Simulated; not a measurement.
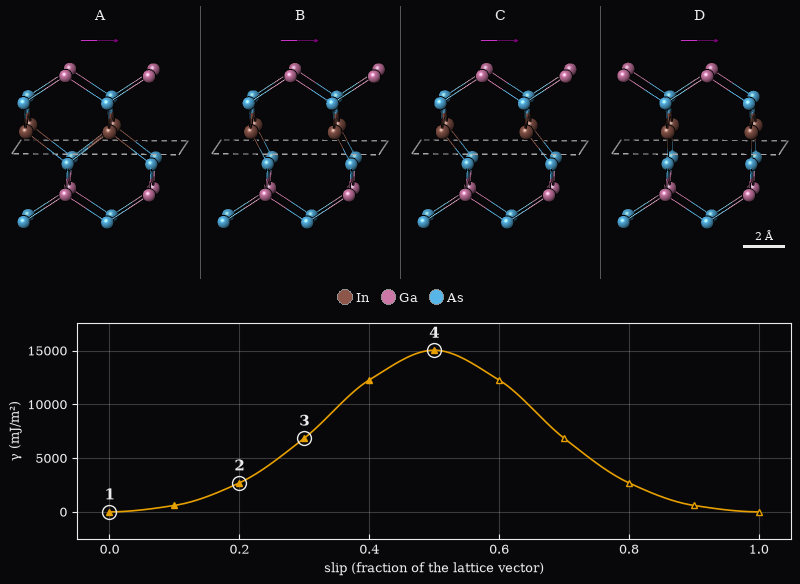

Energy scan for solid InGaAs2 (P-4m2), in which the crystal above a cut along the (0 0 1) plane of the conventional cell (between a plane of As below and one of In above, 1.59 Å apart) is slid rigidly by fractions of an in-plane lattice vector 4.14 Å long (a generalised stacking fault). One cut stands in each cell, which starts 11.8 Å high; nothing is relaxed, and the dashed outline marks the cut, the arrow on top the direction of slip. The frames are shuffled; the numbered points of the plot belong to them. Hollow markers are points alike by symmetry, not computed again. Style: ball-and-stick. Shown: the layers on both sides of the cut, from the side, nearly along the cut plane.

Method: DFT PBEsol, scalar-relativistic, plane waves, PAW. Set-up: plane-wave cutoff 420 eV; k-point mesh 11 × 11 × 4; occupations gaussian; smearing width 0.15 eV; no spin polarisation. Energies (free energies at the smearing named) are counted from the relaxed crystal.

**Which frame belongs to which numbered point?**

Point 1 is frame A (the slip 0.00, 0 mJ/m²); 2 is frame C (the slip 0.20, 2695 mJ/m²); 3 is frame B (the slip 0.30, 6855 mJ/m²); 4 is frame D (the slip 0.50, 15041 mJ/m²). The curve starts and ends at zero, since a full lattice vector restores the crystal. Its highest computed point is 15041 mJ/m² at slip 0.50, which the unstable stacking-fault energy of this rigid path equals or slightly exceeds. No local minimum shows among the points, so there is no metastable fault on this line. The path is symmetric about half-way. Relaxation across the fault would lower the values.

Cost: 6 of the runs behind this (PBEsol single point; inputs of 8 atoms) took 74 s to 2.1 min of wall time each (median 1.9 min), on 2 threads of Arm Neoverse V2. Launch command: `dft run input.yaml --threads 2 --pin off --max-ram 5120MiB --backend cpu --events-out ev --progress --plain --runs-dir out`. The hosts were shared with other jobs. The program was a development build.
